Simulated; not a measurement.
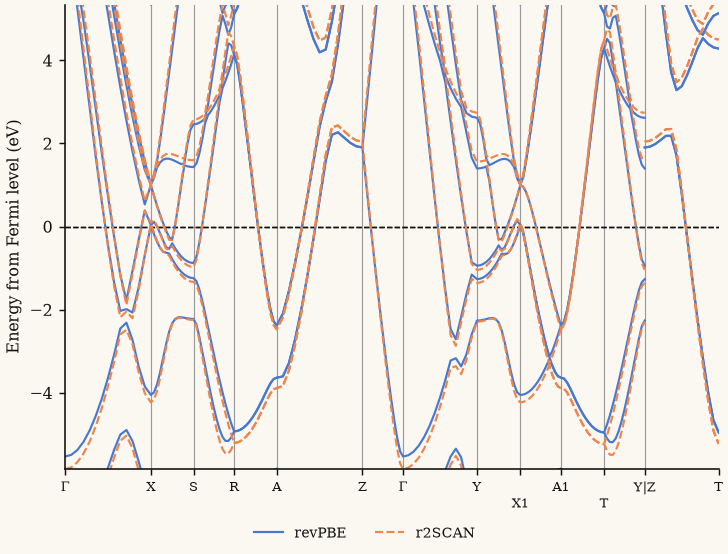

Band structures of Ge, space group Cmcm (No. 63), close to P6_3/mmc, 2 atoms in the primitive cell (a = 2.99 Å, b = 2.99 Å, c = 4.73 Å, α = 90.00°, β = 90.00°, γ = 120.33°), by two methods on the same cell. Each is counted from its own Fermi level.

How do the methods compare?

Both give a metal. Levels within 1 eV of the Fermi level in either run differ by 0.04 eV on average and by 0.10 eV at most (at Y). Filled levels 1 to 5 eV under it lie 0.16 eV deeper on average in r2SCAN than in revPBE.

Settings. revPBE: built-in PAW, no spin polarisation, no spin-orbit coupling, 10×10×6 k mesh, 420 eV cutoff, Fermi-Dirac smearing of 0.05 eV. r2SCAN: built-in PAW, no spin polarisation, no spin-orbit coupling, 10×10×6 k mesh, 500 eV cutoff, Fermi-Dirac smearing of 0.05 eV.

In reduced coordinates of the cell that was run, X is (0.332, 0.332, 0), S is (0, 0.5, 0), R is (0, 0.5, 0.5), A is (0.332, 0.332, 0.5), Z is (0, 0, 0.5), Y is (−0.5, 0.5, 0), X1 is (−0.332, 0.668, 0), A1 is (−0.332, 0.668, 0.5) and T is (−0.5, 0.5, 0.5). Bands are joined in order of energy. The cell is at 6 GPa in revPBE and 2 GPa in r2SCAN. The PAW data sets were made with another functional. The k mesh is thin for a metal, so its Fermi level is uncertain. This isn't the form of Ge at room conditions, which is diamond.

Wall times with 2 atoms in the input: revPBE band structure, 4.4 s; r2SCAN band structure, 10 s. They ran on 2 threads of Arm Neoverse V1. Launch command: `dft run input.yaml --threads 2 --pin off --max-ram 5632MiB --backend cpu --events-out ev --progress --plain --runs-dir out`. Each time covers all that its run computed. The hosts were shared, and the program was a development build.
